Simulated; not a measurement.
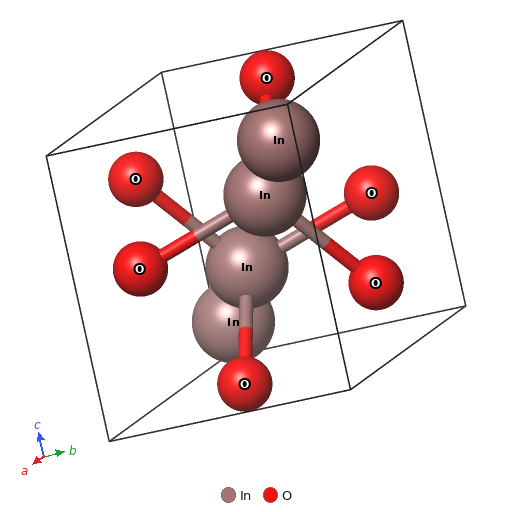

System: In₂O₃, space group R-3c (No. 167). The picture shows the cell.

The given structure:
```xyz
10
Lattice="2.7309 1.5767 4.7907 -2.7309 1.5767 4.7907 0.0000 -3.1534 4.7907" Properties=species:S:1:pos:R:3 pbc="T T T"
In    0.0000    0.0000    5.1406
In    0.0000    0.0000    2.0455
In    0.0000    0.0000    9.2315
In    0.0000    0.0000   12.3267
O    -1.1168    1.5767    8.3838
O    -0.8071   -1.7555    8.3838
O     1.9238    0.1788    8.3838
O     1.1168   -1.5767    5.9884
O     0.8071    1.7555    5.9884
O    -1.9238   -0.1788    5.9884
```

How it was computed, with an electronic-structure code: all atoms of one element of a crystal moved along a line, all else fixed, by plane-wave density functional theory with PAW datasets, free energies less that of the undisturbed cell; scalar-relativistic. Level: LDA, no spin polarisation.

```tsv
setting	value
wave cutoff	420 eV
k mesh	6×6×6
occupations	Gaussian
smearing width	0.05 eV
k shift	(0, 0, 0) (mesh steps)
start	relaxed
moved element	O
direction	(-0.866, 0.5, 0) (Cartesian unit vector)
```

The points at displacement −0.375, −0.125, 0.25 and 0.5 follow from computed ones by symmetry.

What does the calculation give for the energy change against displacement? The displacement takes the values −0.5000, −0.3750, −0.2500, −0.1250, 0.0000, 0.0625, 0.1250, 0.1875, 0.2500, 0.3125, 0.3750, 0.4375, 0.5000 Å.

The energy rises on both sides of the starting structure, which is therefore a minimum along this path. The energy change is 6.66 eV/cell at displacement −0.5000 Å and 6.66 eV/cell at 0.5000 Å; the lowest computed point is at displacement 0.0000 Å (0.00 eV/cell). The harmonic force constant k (E = k x²/2 near the start) is 43.7 eV/Å².

```json
{"displacement (Å)": "-0.5000", "energy change (eV/cell)": "6.66"}
{"displacement (Å)": "-0.3750", "energy change (eV/cell)": "3.47"}
{"displacement (Å)": "-0.2500", "energy change (eV/cell)": "1.45"}
{"displacement (Å)": "-0.1250", "energy change (eV/cell)": "0.35"}
{"displacement (Å)": "0.0000", "energy change (eV/cell)": "0.00"}
{"displacement (Å)": "0.0625", "energy change (eV/cell)": "0.09"}
{"displacement (Å)": "0.1250", "energy change (eV/cell)": "0.35"}
{"displacement (Å)": "0.1875", "energy change (eV/cell)": "0.79"}
{"displacement (Å)": "0.2500", "energy change (eV/cell)": "1.45"}
{"displacement (Å)": "0.3125", "energy change (eV/cell)": "2.33"}
{"displacement (Å)": "0.3750", "energy change (eV/cell)": "3.47"}
{"displacement (Å)": "0.4375", "energy change (eV/cell)": "4.90"}
{"displacement (Å)": "0.5000", "energy change (eV/cell)": "6.66"}
```

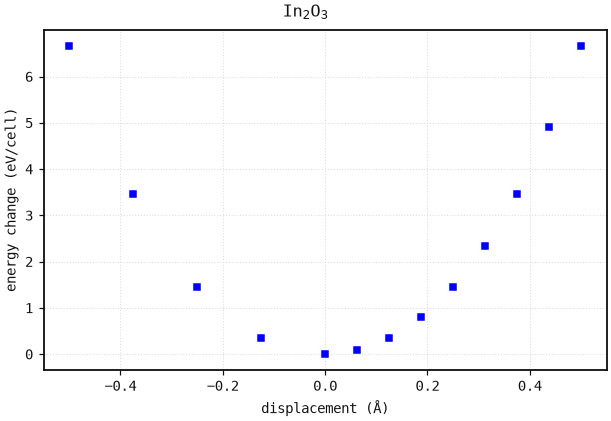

Run times: 9 of the runs behind this (LDA single point; inputs of 10 atoms) took 27 to 41 s of wall time each (median 41 s), on 2 threads of Intel Xeon at 2.5 GHz (Skylake/Cascade Lake). Launch command: `dft run input.yaml --threads 2 --pin off --max-ram 5120MiB --backend cpu --events-out ev --progress --plain --runs-dir out`. The hosts were shared with other jobs. The program was a development build.
